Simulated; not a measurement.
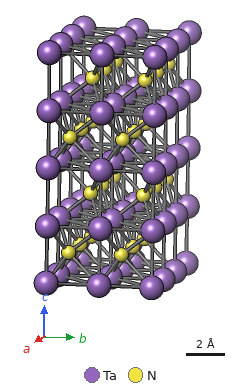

A crystal of TaN (set up in P1), before the relaxation. Style: ball-and-stick. Shown: the reduced cell, repeated 3 × 2 × 1 with one cell outlined, slightly off an axis. Lengths and directions refer to the drawn axes.

Case: cell sheared at random, sigma 0.03, atoms nudged by 0.01 Å; relaxed back.

All numbers below come from DFT PBE, scalar-relativistic, plane waves, PAW.

Input
```yaml
crystal:
  lattice:
    - [2.7529808394, 0.0554234946, 0.0898313201]
    - [-1.3284922655, 2.5536118548, 0.0759182432]
    - [0.3642920333, 0.5658223063, 12.2375152833]
  atoms:
    - { symbol: Ta, position: [0.0018682503, 0.0003319142, 0.5015809722] }
    - { symbol: Ta, position: [0.0100615174, 0.009949973, 0.0009665648] }
    - { symbol: Ta, position: [-0.0008582021, 0.0005803637, 0.2481779768] }
    - { symbol: Ta, position: [-0.0050437675, -0.0020296301, 0.7495003223] }
    - { symbol: "N", position: [0.3364897118, 0.6628766594, 0.1254225887] }
    - { symbol: "N", position: [0.3334964514, 0.6679755418, 0.6254604382] }
    - { symbol: "N", position: [0.668245518, 0.3338114434, 0.3743482718] }
    - { symbol: "N", position: [0.6557405207, 0.3265037344, 0.8745428652] }
basis:
  ecutwfc: 420
kpoints:
  mp_grid: { grid: [12, 12, 4] }
hamiltonian:
  xc: pbe
scf:
  occupations: { method: gaussian, width: 0.15 }
output:
  forces: true
  stress: true
  eigenvalues: true
relax:
  adjacent_minimum: "off"
  f_tol: 0.01
  max_steps: 80
  cell: { stress_tol: 0.1 }
```

Run as
```bash
dft run input.yaml --threads 2 --pin off --max-ram 5120MiB --backend cpu --events-out ev --progress --plain --runs-dir out
```

Question: What does the optimiser find from here?

Answer: The largest move relative to the cell is that of Ta2, 0.031 Å in a general direction near [1 1 0]. By element the largest moves are Ta 0.031 Å, N 0.028 Å. Cell: a 2.755 → 2.918 Å (+5.9 %), b 2.880 → 2.918 Å (+1.4 %), c 12.256 → 11.823 Å (−3.5 %), α 93.1° → 90.0°, β 93.6° → 90.0°, γ 116.3° → 120.0°. Volume +0.6 %. Among the contacts that change: Ta2–N8 2.459 → 2.241 Å, Ta1–N7 2.429 → 2.241 Å, Ta1–Ta1 2.755 → 2.918 Å, Ta1–N6 2.402 → 2.241 Å. Bond angles that change, for instance: Ta4–N8–Ta4 74.2° → 81.2°, Ta1–N7–Ta3 88.6° → 82.5°, Ta2–N8–Ta2 75.5° → 81.2°. The space group (tolerance 0.01 Å) goes from P1 (No. 1) to P6_3/mmc (No. 194). Over 6 accepted moves (9 points after the start) the energy falls by 186 meV per atom. The largest force component goes from 0.7 to under 0.0001 eV/Å. Pressure: 6.85 GPa at the start and 0.00 GPa at the end. The line search rejected the trial step at point 6 of the run, counted from 0. The SCF was repeated twice at an unchanged geometry on a basis and grid sized afresh for the cell, which shifted the energy by 2.6 meV per atom at most. Cost: 8.4 min on 2 threads of Intel(R) Xeon(R) Platinum 8488C (Sapphire Rapids), on a shared host, peak memory 1.1 GiB.

Step by step:

```tsv
step	E − E(0), meV/atom	largest force component, eV/Å	pressure, GPa	volume, Å³/atom	note
0	0.00	0.7016	6.85	10.833	
1	-149.39	0.2766	-1.43	10.989	
2	-180.44	0.1324	3.34	10.793	
3	-183.51	0.0112	-0.10	10.895	
4	-183.53	0.0008	0.00	10.892	
5	-186.15	0.0008	0.25	10.892	same geometry, new basis
6	-186.04	0.0004	-0.48	10.919	rejected
7	-186.17	0.0002	0.05	10.899	
8	-186.17	0.0000	0.00	10.901	
9	-186.20	0.0001	0.00	10.901	same geometry, new basis
```

The end point in the same view:

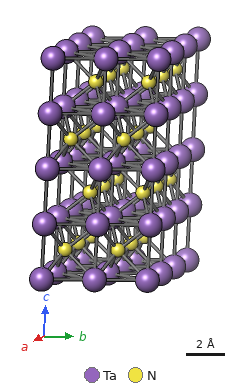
